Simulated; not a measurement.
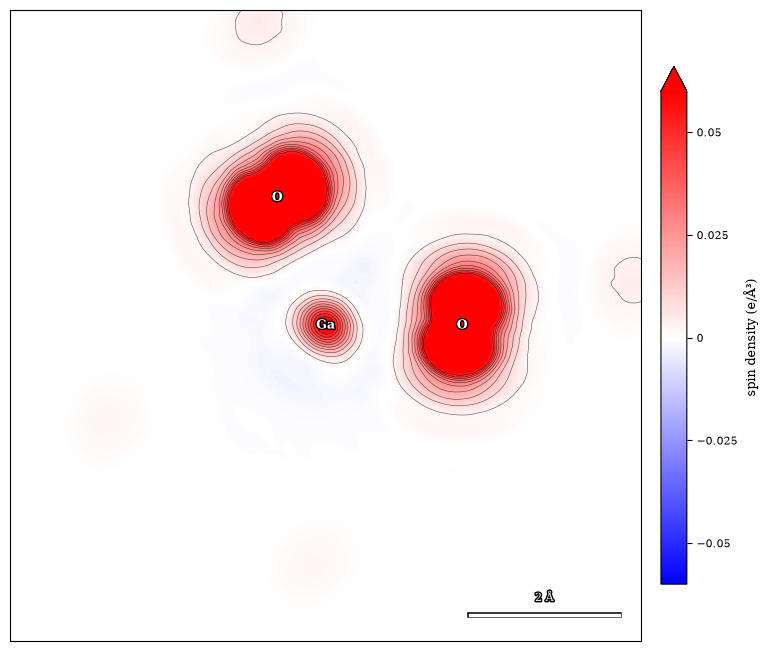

Figure 1: Ga on a silicon site in SiO2 (48-site supercell, relaxed). Spin density (up less down): a map on a plane through the defect site (centre) and two of its neighbours; periodic copies of the defect may show near the edges.

Host space group I-42d; k mesh 2×2×2, Gaussian smearing of 0.05 eV; spin-polarised. Periodic copies of the defect are only 9.5 Å apart, so its states may overlap. The defect started at one place with small seeded moments; other sites and spin states weren't tried.

The calculation used DFT PBE, scalar-relativistic, plane waves, PAW.

Core electrons are frozen (PAW), so the fields are smoothed inside the atomic spheres.

How large is the moment, and where does it sit?

The supercell carries 1.0 μB.
The unpaired spin is localised: about 95 % of it stands above the even share that like atoms far from the site hold, and about 65 % lies on the five atoms within 1.9 Å of the site, out of 48. The largest shares are on four O atoms 1.8 Å from the site (65 % together).
Shares are sums over atomic cells sized by the Bader volumes.
Semilocal functionals tend to spread such a state over equivalent atoms; it may sit on fewer of them in truth.
Semilocal functionals spread out holes in oxides and halides, where they can trap themselves on one or two anions.

Time and hardware: 3 timed runs behind this (inputs of 48 atoms) took 5.3 s to 5.2 min of wall time each, on 4 threads of Arm Neoverse V2. Launch command: `dft run input.yaml --threads 4 --pin off --max-ram 10240MiB --backend cpu --events-out ev --progress --plain --runs-dir out`. The hosts were shared, and the program was a development build.
